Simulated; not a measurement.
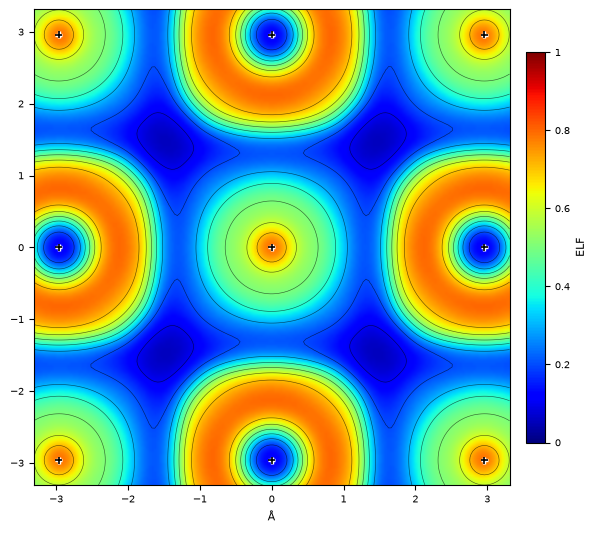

The ELF on a plane through atoms (crosses mark nuclei in the plane).

These are results of an electronic-structure code, Kohn-Sham DFT of a periodic cell, PBEsol, built-in PAW, not measurements.

Candidates:
A. HgSe, a = 5.92 Å, b = 5.92 Å, c = 5.92 Å, α = 90.00°, β = 90.00°, γ = 90.00°. Space group Fm-3m; a cell that goes back to a database of computed crystals (as listed there, or changed since), not necessarily the ambient phase; computed pressure about −7 GPa in this cell.
B. Rh, a = 2.75 Å, b = 2.75 Å, c = 4.46 Å, α = 90.00°, β = 90.00°, γ = 120.00°. Space group P6₃/mmc; a cell that goes back to a database of computed crystals (as listed there, or changed since), not necessarily the ambient phase; computed pressure about −18 GPa in this cell.

Question: Which candidate gave the map?

Answer: Candidate A: HgSe on the (100) plane of the conventional cell, which holds Hg and Se. Hg–Se (2.96 Å): the ELF is about 0.25 at the midpoint.

Run times: of two timed runs behind this (PBEsol single point; inputs of 2 atoms), the shorter took 0.79 s of wall time and the longer 1.8 s, on 1 to 2 threads of Intel Xeon 6975P-C (Granite Rapids) or Intel Xeon at 2.3 GHz. The hosts were shared, and the program was a development build.
